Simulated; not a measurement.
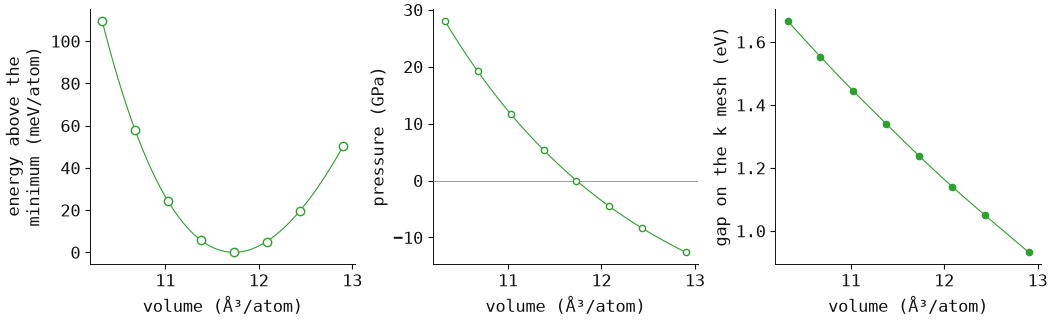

The picture above shows the energy above the minimum, pressure and gap on the k mesh against volume for Zn₂InGaO₅, space group P6_3/mmc (No. 194).

Cell as given: a = 3.303 Å, b = 3.303 Å, c = 22.358 Å, α = 90.00°, β = 90.00°, γ = 120.00°; 18 atoms.

Computed with an electronic-structure code: third-order Birch-Murnaghan fit to density functional energies at scaled volumes of the given relaxed cell, shape and atoms relaxed at each volume (as far as symmetry leaves them free); energies count from the fitted minimum; plane waves with PAW datasets, Γ-centred k mesh. Level: PBEsol, no spin polarisation.

| setting | value |
| --- | --- |
| wave cutoff | 420 eV |
| k mesh | 12×12×2 |
| occupations | Gaussian |
| smearing width | 0.02 eV |

**What equilibrium volume and bulk modulus follow from the curve?**

A third-order Birch–Murnaghan fit gives V0 = 11.73 Å³/atom, B0 = 164 GPa and B′ = 4.5.

**How does the pressure vary with volume?**

It falls from 28.04 GPa at volume 10.325 Å³/atom to −12.61 GPa at 12.906 Å³/atom, and changes sign near 11.73 Å³/atom.

The computed values:

```
volume (Å³/atom)  energy above the minimum (meV/atom)  pressure (GPa)  gap on the k mesh (eV)
          10.325                                109.6           28.04                   1.667
          10.677                                 58.0           19.18                   1.553
          11.029                                 24.3           11.70                   1.444
          11.381                                  5.7            5.37                   1.340
          11.733                                  0.0            0.00                   1.238
          12.085                                  5.1           -4.54                   1.141
          12.437                                 19.4           -8.39                   1.050
          12.906                                 50.4          -12.61                   0.932
```

Wall times with 18 atoms in the input, where recorded: PBEsol fixed-volume relaxation (7 runs), 56 to 74 s each; PBEsol cell relaxation, 2.5 min. They ran on 4 threads of Arm Neoverse V1. Launch command: `dft run input.yaml --threads 4 --pin off --max-ram 10240MiB --backend cpu --events-out ev --progress --plain --runs-dir out`. The times give a sense of scale, and aren't a controlled comparison. The hosts were shared, so the times are rough. The program was a development build.
